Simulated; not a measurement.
**Energy of HfO2 along a strain of the cell**

System: HfO2 (6 atoms in the cell).
Method: DFT r2SCAN, scalar-relativistic, plane waves, PAW, no spin polarisation.

The 5 runs differ only in the geometry, by a strain of the cell at fixed fractional positions. Against run 3, the strain is εxx = η and εyy = η. The structure derives from a Materials Project entry.

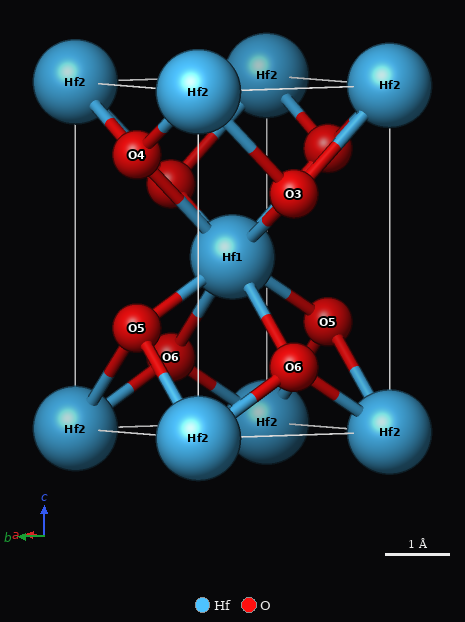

Figure 1. The structure of run 3 (ball-and-stick view of the cell of the calculation, seen at an oblique angle; atoms are numbered from 1 in the order of the input). An atom can appear more than once, as a periodic image.

### Input of run 3
```yaml
crystal:
  lattice:
    - [3.5768243315, 0.0, 0.0]
    - [0.0, 3.5768243315, 0.0]
    - [0.0, 0.0, 5.4628076449]
  atoms:
    - { symbol: Hf, position: [0.5, 0.5, 0.5] }
    - { symbol: Hf, position: [0.0, 0.0, 0.0] }
    - { symbol: O, position: [0.0, 0.5, 0.6961635355] }
    - { symbol: O, position: [0.5, 0.0, 0.8038364645] }
    - { symbol: O, position: [0.5, 0.0, 0.3038364645] }
    - { symbol: O, position: [0.0, 0.5, 0.1961635355] }
basis:
  ecutwfc: 500
kpoints:
  mp_grid: { grid: [6, 6, 6] }
hamiltonian:
  xc: r2scan
scf:
  occupations: { method: gaussian, width: 0.05 }
output:
  forces: true
  stress: true
  eigenvalues: true
```

Command:
```bash
dft run input.yaml --threads 2 --pin off --max-ram 5120MiB --backend cpu --events-out ev --progress --plain --runs-dir out
```

Lattice vectors (Å) and fractional positions of run 3:
```
   3.576824    0.000000    0.000000
   0.000000    3.576824    0.000000
   0.000000    0.000000    5.462808
Hf  0.500000  0.500000  0.500000
Hf  0.000000  0.000000  0.000000
O   0.000000  0.500000  0.696164
O   0.500000  0.000000  0.803836
O   0.500000  0.000000  0.303836
O   0.000000  0.500000  0.196164
```

Run 2 differs from it as follows:
```diff
-    - [3.5768243315, 0.0, 0.0]
-    - [0.0, 3.5768243315, 0.0]
+    - [3.4874037232, 0.0, 0.0]
+    - [0.0, 3.4874037232, 0.0]
```

### Results, with one run withheld

| run | strain parameter η (%) | free energy per atom, from the lowest run given (meV) | pressure (GPa) | gap on the mesh (eV) |
| --- | --- | --- | --- | --- |
| 1 | −5.0000 | 80.99 | 18.43 | 5.12 |
| 2 | −2.5000 | ? | ? | ? |
| 3 | 0.0000 | 0.00 | −10.47 | 4.96 |
| 4 | 2.5000 | 45.89 | −20.45 | 4.81 |
| 5 | 5.0000 | 137.78 | −28.16 | 4.64 |

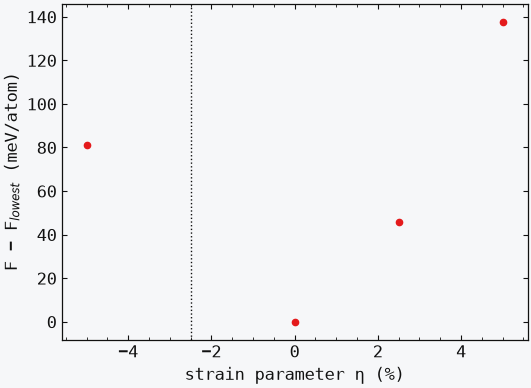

Figure 2. Free energy per atom of the runs given; the dotted line marks run 2.

What should run 2 give?

A quadratic polynomial in the coordinate, fitted to the 4 runs given, misses them by at most 2.53 meV per atom. With x = η − 0.6250, it reads F = 7.2094 + 11.196 x + 4.3122 x² (meV per atom). At run 2 it gives 14.33 meV per atom, and the run itself gives 8.52. The fit has its minimum at η = −0.6732 %. The fit misses that run by 5.81 meV per atom. The gap on the mesh goes, without turning, from 5.12 eV in run 1 to 4.64 eV in run 5; run 2 has 5.08 eV. These are gaps of this functional on this mesh, which can miss the band edges; they aren't the measured gap.

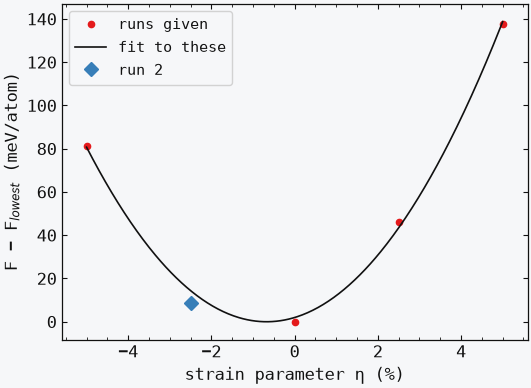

Figure 3. The fit and the withheld run.

### Output, shortened to warnings, some set-up lines, iterations and results (run 2)
```
Basis set: ecut = 500 eV, 1683 PW (Γ), exchange–correlation on 108×108×160 points (64 copies of the dense FFT grid, shifted against one another)
Symmetry: 16 space group operations
k-points: 40 of 216
Initial density: superposition of atomic densities (neutral atoms: chi_scale 0, normalization atom), corrected by the library's trained network
[...]
SCF iter   1: F=—  HF=-33752.202887 eV  |F-HF|=—  |Δ(HF+E_count)|=         —  Δρ=1.08e-2  dr2=6.49e-2  dr2_τ=4.31e-1  ethr=1.77e-3  ⟨swp⟩=6.0  Hψ=6020  notcnv=0
SCF iter   2: F=—  HF=-33752.310832 eV  |F-HF|=—  |Δ(HF+E_count)|=   1.08e-1  Δρ=5.70e-3  dr2=1.66e-2  dr2_τ=2.48e-3  ethr=8.53e-5  ⟨swp⟩=2.1  Hψ=3865  notcnv=0  defer=138
SCF iter   3: F=—  HF=-33752.309538 eV  |F-HF|=—  |Δ(HF+E_count)|=   1.29e-3  Δρ=3.44e-3  dr2=3.33e-3  dr2_τ=7.69e-4  ethr=2.19e-5  ⟨swp⟩=2.0  Hψ=2698  notcnv=0  defer=58
SCF iter   4: F=—  HF=-33752.309635 eV  |F-HF|=—  |Δ(HF+E_count)|=   9.70e-5  Δρ=9.55e-4  dr2=3.96e-4  dr2_τ=6.65e-5  ethr=4.38e-6  ⟨swp⟩=2.0  Hψ=2262  notcnv=0  defer=58
SCF iter   5: F=—  HF=-33752.309658 eV  |F-HF|=—  |Δ(HF+E_count)|=   2.31e-5  Δρ=1.81e-4  dr2=1.27e-5  dr2_τ=1.94e-6  ethr=5.21e-7  ⟨swp⟩=2.0  Hψ=3102  notcnv=0  defer=58
SCF iter   6: F=—  HF=-33752.309668 eV  |F-HF|=—  |Δ(HF+E_count)|=   1.01e-5  Δρ=2.43e-5  dr2=3.98e-7  dr2_τ=8.25e-8  ethr=1.67e-8  ⟨swp⟩=2.0  Hψ=2980  notcnv=0  defer=58
SCF iter   7: F=-33752.309668 eV  HF=-33752.309668 eV  |F-HF|=7.30e-9  |Δ(HF+E_count)|=   4.82e-8  Δρ=8.03e-6  dr2=4.11e-8  dr2_τ=5.96e-9  ethr=1.32e-10  ⟨swp⟩=8.3  Hψ=7652  …
SCF 1 converged in 7 iterations: F = -33752.309668 eV  dr2 = 4.11e-8
SCF converged after 7 iterations
Free energy (F): -33752.309668 eV
Harris-Foulkes:  -33752.309668 eV  (|F-HF|=7.30e-9)
Internal energy: -33752.309668 eV  (E = F + TS)
E sigma→0 (E₀):  -33752.309668 eV
Fermi energy:    17.286904 eV
--- Per-component energies (eV) ---
  E_band       = 20.242639
  E_kinetic    = 1551.931442
  E_local      = -11681.549390  (includes V_loc(G=0)·N_el)
  E_nonlocal   = -2304.354764
  E_hartree    = 5355.896300
  E_xc         = -862.562281
  E_vxc        = -1011.470282  (∫ρ·V_xc dr)
  E_paw        = -14543.650623  (= ΣΔE_a)
  E_vpaw       = 2698.507577  (= ΣTr[D̂ρ^β])
  E_aug_tail   = 0.004329  (compensation charges beyond the density's cutoff)
  E_vtau       = 55.382860  (kinetic-family band-sum trace: ∫τ·v_τ [+ j·A + Jᵃ·Aᵃ] dr)
  E_ewald      = -11268.539961
  E_core_change = 0.515280  (= ΣΔE_core)
  E_smearing   = -0.000000  (= −TS)
  E_closure    = -0.000000  (closes the sum)
  Σ components = -33752.309668   (vs F -33752.309668, Δ=0.00e0)
--- Forces (eV/Å), atoms counted from 1 ---
  atom   1  Hf     0.00000000     0.00000000     0.00000000
  atom   2  Hf     0.00000000     0.00000000     0.00000000
  atom   3  O      0.00000000     0.00000000    -0.35524398
  atom   4  O      0.00000000     0.00000000     0.35524398
  atom   5  O      0.00000000     0.00000000     0.35524398
  atom   6  O      0.00000000     0.00000000    -0.35524398
  max |Σ_I F_I| component: 0.00e0 eV/Å
--- Stress (GPa, compression-positive) ---
       10.946383       0.000000       0.000000
        0.000000      10.946383       0.000000
        0.000000       0.000000     -15.016778
  P = ⅓ Tr σ = 2.2920 GPa (22.920 kbar)
```

Notes: Spin–orbit coupling is left out, which matters for Hf.

Cost: 5 timed runs behind this (r2SCAN single point; inputs of 6 atoms) needed 6.2 to 12 s of wall time each (median 8.5 s), on 2 threads of Intel Xeon Platinum 8375C (Ice Lake). The hosts were shared with other jobs. The program was a development build.
